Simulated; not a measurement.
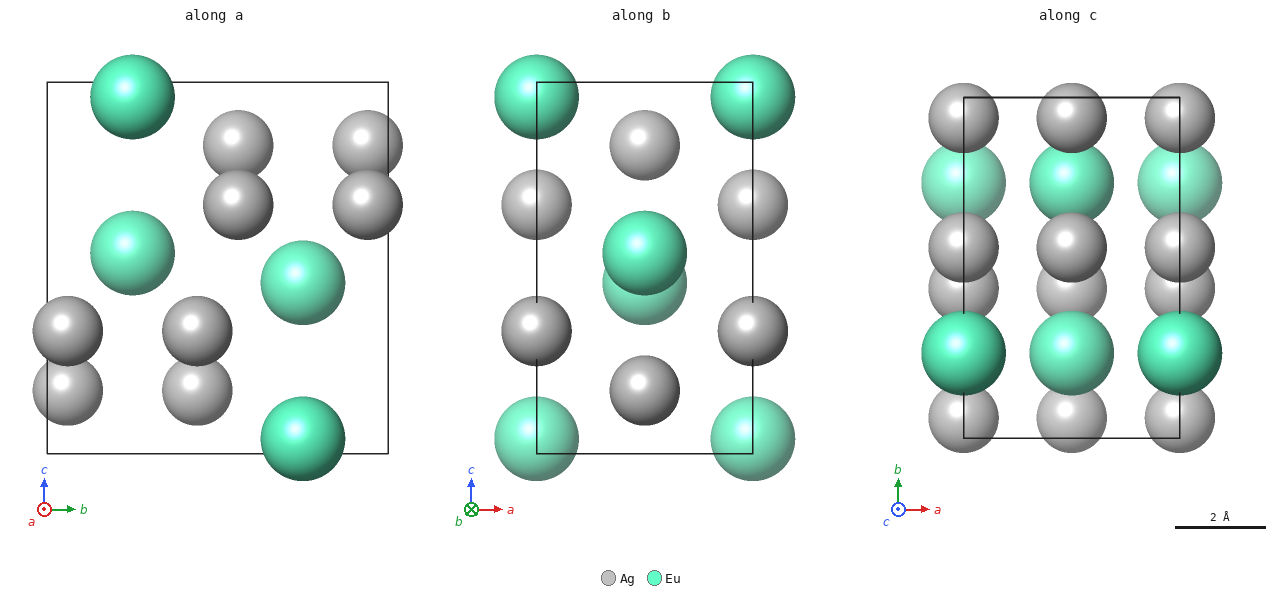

Crystal structure, spheres-only style, seen along the a axis, along the b axis and along the c axis. The parallelepiped is the conventional unit cell.

The cell is given by a = 4.823 Å, b = 7.598 Å, c = 8.284 Å, α = 90.00°, β = 90.00°, γ = 90.00°.

What is the chemical formula?

EuAg2. The cell holds 4 Eu, 8 Ag, counting shared atoms by their share.

Give the crystal system and centring.

Body-centred orthorhombic.

What is the Hermann-Mauguin symbol of the space group?

Imma (No. 74), with Ag on 8h and Eu on 4e.

The geometry is that of a structure as deposited in the Crystallography Open Database, scaled to 104.5 % of the listed volume, without relaxation. A calculation with the program used it as input.

Timing: the run behind this (12 atoms in its input) took 5.1 min (wall time) on 2 threads (processor not recorded). The program was a development build.
